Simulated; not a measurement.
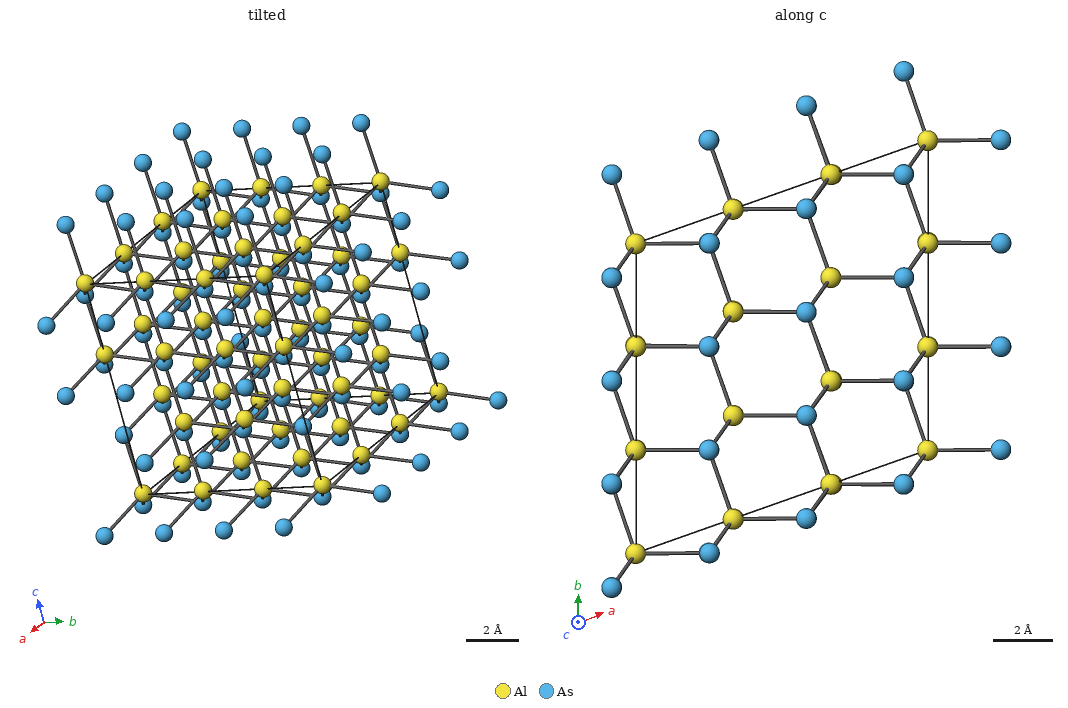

We look at a ball-and-stick model of the crystal slightly off an axis and along the c axis. Lines trace the edges of the simulation cell. Some atoms of the next cells are drawn as well.

Edges and angles: a = 12.15 Å, b = 12.15 Å, c = 12.15 Å, α = 60.00°, β = 60.00°, γ = 60.00°.

Sticks join Al–As up to 3.12 Å (cut-off distances).

The composition is Al$_{26}$As$_{27}$.

Q: Which of the Bravais lattices applies?

A: Face-centred cubic.

Q: What are the neighbours of Al?

A: Four As in a tetrahedral arrangement at about 2.4 to 2.5 Å.

Q: How far does the bonding extend?

A: The bonds build a three-dimensional framework.

Origin of the cell: a structure listed in the Materials Project, repeated into a supercell with a point defect put in. The atoms were relaxed in a fixed cell with DFT PBE, scalar-relativistic, plane waves, PAW.

The PBE relaxation behind this (53 atoms in its input) took 32 s of wall time on 4 threads of virtual AMD Turin (Zen 5), with a peak memory of 1.6 GiB. The host was shared with other jobs. The program was a development build.
